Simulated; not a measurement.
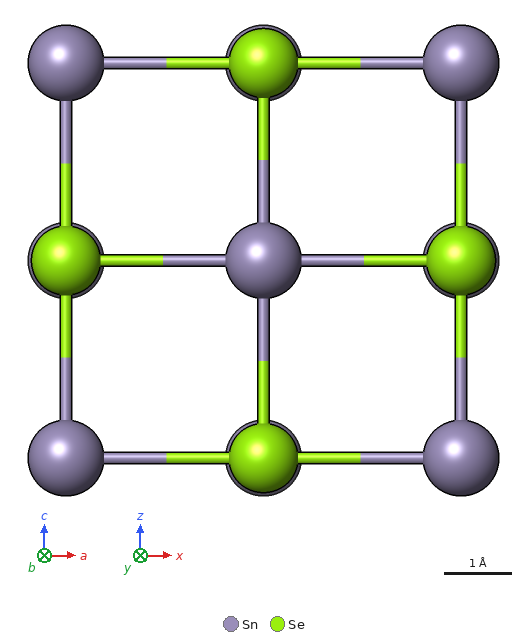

A scan of crystalline SnSe (Fm-3m): the cell is strained along x alone, with the atoms kept at their fractional coordinates. x, y and z are the Cartesian axes of the input. The picture shows the reference cell. The picture is a ball-and-stick view of the conventional cell (4 times the calculation's cell), seen along the b axis. Lengths and directions refer to the drawn axes.

Computed with DFT PBEsol, scalar-relativistic, plane waves, PAW. (plane-wave cutoff 420 eV; k-point mesh 8 × 8 × 8; occupations gaussian; smearing width 0.05 eV; no spin polarisation). Energies (free energies at the smearing named) are counted from the relaxed crystal.

```
Sn Se
1.0
     0.00000    2.97275    2.97275
     2.97275    0.00000    2.97275
     2.97275    2.97275    0.00000
Sn Se
1 1
Cartesian
  2.9728 2.9728 0.0000
  2.9728 2.9728 2.9728
```

**Give the energy at each point (the strain: −0.1000, −0.0750, −0.0500, −0.0250, 0.0000, 0.0250, 0.0500, 0.0750, 0.0875, 0.1000).**

```tsv
strain	E − E(ref) (meV/atom)
−0.1000	177.3
−0.0750	91.0
−0.0500	36.6
−0.0250	8.3
0.0000	0.0
0.0250	6.8
0.0500	24.4
0.0750	49.6
0.0875	64.2
0.1000	79.8
```

Of the computed points the lowest is at the strain 0.00, 0.0 meV/atom. The end points stand at 177.3 meV/atom (−0.10) and 79.8 meV/atom (0.10). The distortion takes the space group from Fm-3m to I4/mmm. At the strain −0.10 the cell of the drawing goes a 5.946 → 5.351 Å.

Cost: 10 of the runs behind this (PBEsol single point; inputs of 2 atoms) needed 2.1 to 3.9 s of wall time each (median 3.7 s), on one thread (processor not recorded). The program was a development build.
